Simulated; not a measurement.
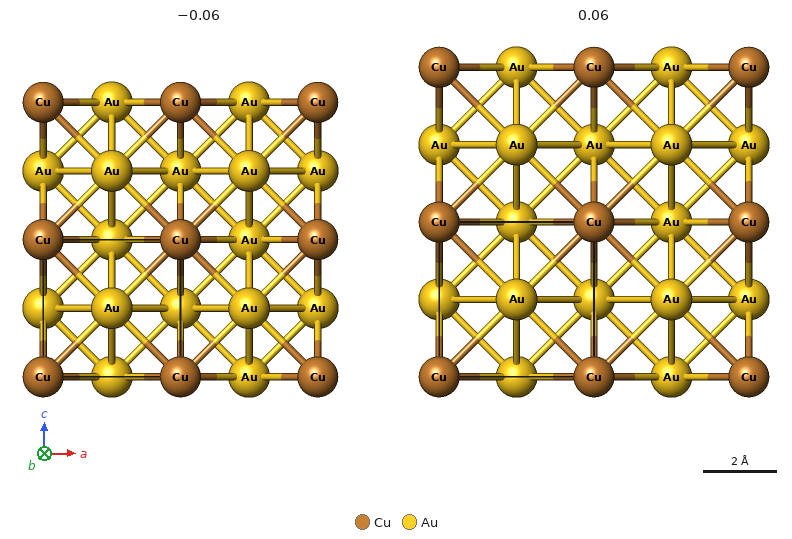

Solid CuAu3 (set up in Pm-3m), under equal strain along all axes (cell held, atoms fixed by symmetry), with energies (extrapolated to zero smearing) counted from the relaxed crystal, which is the row at zero. The picture shows the first and the last member. The picture is a ball-and-stick view of the cell of the calculation, repeated 2 × 1 × 2 with one cell outlined, seen along the b axis.

Computed with an electronic-structure code: DFT r2SCAN, scalar-relativistic, plane waves, PAW. Settings: plane-wave cutoff 500 eV; k-point mesh 14 × 14 × 14; occupations gaussian; smearing width 0.1 eV; no spin polarisation.

```csv
strain,energy (meV/atom),a (Å)
−0.06,334.93,3.770
−0.04,134.17,3.851
−0.02,30.05,3.931
0.0,0.00,4.011
0.02,26.31,4.091
0.04,?,?
0.06,193.44,4.252
```

> Fill in the missing row.

A parabola through three neighbouring rows (0.0, 0.02, 0.06) gives, with Lagrange weights, (−0.3333)(0.00) + (1.0000)(26.31) + (0.3333)(193.44) = 90.78 meV/atom. The calculation gives 94.79 meV/atom (a = 4.171 Å). The estimate is 4.01 meV/atom too low. From the first member to the last: Au–Cu 2.666 → 3.006 Å, Au–Au 2.666 → 3.006 Å.

The whole series:

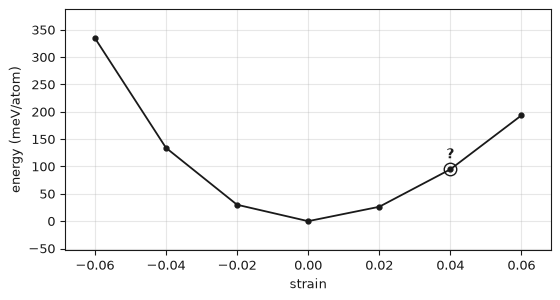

Whether another phase lies lower wasn't checked.

Cost: 7 of the runs behind this (r2SCAN single point; inputs of 4 atoms) needed 16 to 53 s of wall time each (median 45 s), on one thread of Arm Neoverse V1 or virtual AMD Turin (Zen 5). Launch command: `dft run input.yaml --threads 1 --pin off --max-ram 2560MiB --backend cpu --events-out ev --progress --plain --runs-dir out`. The hosts were shared with other jobs. The program was a development build.
